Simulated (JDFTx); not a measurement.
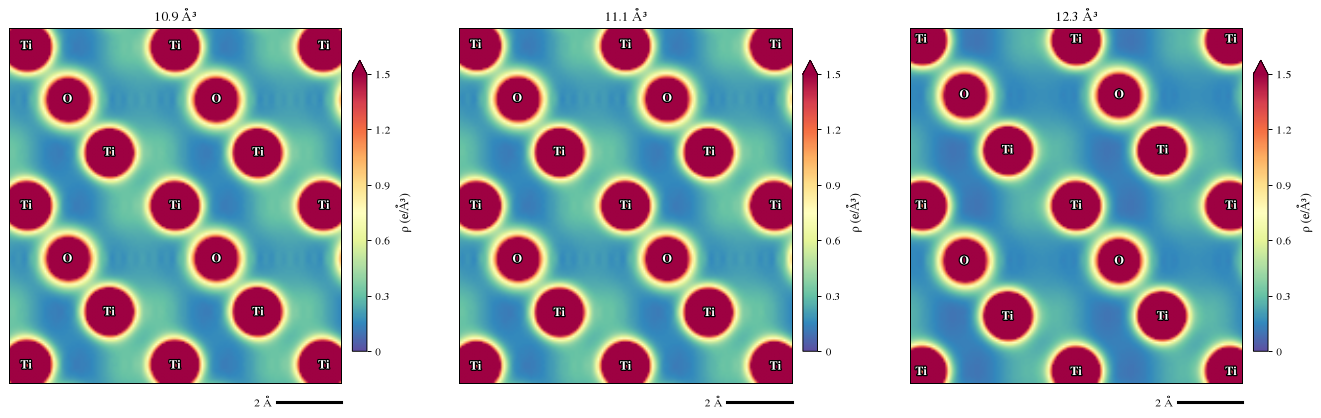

Ti2O. The valence electron density of cells scaled evenly to different volumes (given per atom above each panel), on the (110) plane of each (indices in the axes of the cell below), at one length scale and on one colour scale.

Theory: Kohn-Sham DFT of a periodic cell, PBE, PseudoDojo-SR-PBE-0.5-standard in JDFTx.

Core electrons are replaced by pseudopotentials, and the valence fields are smoothed inside the atomic spheres.

The largest cell:

```xyz
3
Lattice="2.9767 0.0000 0.0000 -1.4883 2.5779 0.0000 0.0000 0.0000 4.8054" Properties=species:S:1:pos:R:3 pbc="T T T"
Ti    0.0000    1.7186    3.4660
Ti    1.4883    0.8593    1.3395
O     0.0000    0.0000    0.0000
```

| volume (Å³/atom) | Ti–O contact in the plane (Å) | ρ at its midpoint (e/Å³) | pressure (GPa) | 
| --- | --- | --- | --- |
| 10.90 | 2.093 | 0.480 | 27.7 | 
| 11.13 | 2.108 | 0.464 | 21.8 | 
| 12.06 | 2.165 | ? | ? | 
| 12.29 | 2.179 | 0.393 | −0.3 | 

> Estimate the missing row, and compare with the calculation.

Over the known rows ln ρ falls by 2.33 per Å of Ti–O distance (a least-squares line), which gives 0.406 e/Å³ at 2.165 Å; the calculation gives 0.405 e/Å³. For the pressure, a straight line in volume between the neighbouring rows gives 4.1 GPa; the calculation gives 3.3, lower because pressure rises ever faster on compression.

Time and hardware: 4 timed runs behind this (PBE equation of state; inputs of 3 atoms) needed 4.6 to 9 min of wall time each, on one thread of Arm Neoverse V1. Launch command: `jdftx -c 1 -i Ti2O.in -o Ti2O.out`. The hosts were shared with other jobs.
